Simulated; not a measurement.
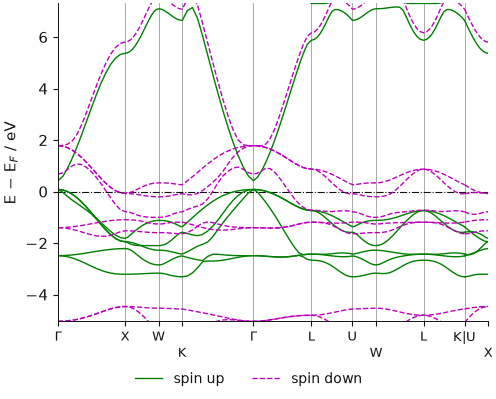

Band structure. Energies are counted from the Fermi level.

**Which of these calculations gave it?**
A. hcp Tl, space group P6_3/mmc, 2 atoms in the cell (a = 3.456 Å, c = 5.525 Å (hexagonal axes)); PBEsol
B. zincblende NiO, space group F-43m (No. 216), 2 atoms in the primitive cell (cubic a = 4.481 Å); RPBE
C. TaNi₃, space group Fmmm, close to Immm, 4 atoms in the primitive cell (a = 4.50 Å, b = 4.50 Å, c = 3.60 Å, α = 66.41°, β = 66.33°, γ = 47.26°); PBEsol+SOC

B. A metal: bands cross the Fermi level along this path. At X the nearest levels lie 0.07 eV below and 5.37 eV above the Fermi level. A face-centred cubic lattice: the path Γ–X–W–K–Γ–L–U–W–L–K|U–X runs through the special points of its Brillouin zone.

Computed with an electronic-structure code: RPBE, built-in PAW, collinear spin, ferromagnetic start, no spin-orbit coupling, 7×7×7 k mesh, 420 eV cutoff, Fermi-Dirac smearing of 0.05 eV.

The run ends ferromagnetic, with 1.95 μB a cell. A cell with one magnetic atom can't hold antiferromagnetic order, which such compounds often take. Semilocal functionals often make such compounds metallic where correlation or magnetic order opens a gap, which also shifts bond lengths. The PAW data sets were made with another functional. The k mesh is thin for a metal, so its Fermi level is uncertain. The cell is at 5 GPa in this functional. The cell was built by a generator and needn't be a form met in nature.

Wall time of the runs: PBEsol band structure (2 atoms), 2.8 s; RPBE band structure (2 atoms), 3.7 s; PBEsol band structure with spin-orbit coupling (4 atoms), 4.3 min. They ran on 2 threads of Arm Neoverse V2. Launch command: `dft run input.yaml --threads 2 --pin off --max-ram 5632MiB --backend cpu --events-out ev --progress --plain --runs-dir out`. Each time covers all that its run computed. The hosts were shared, and the program was a development build.
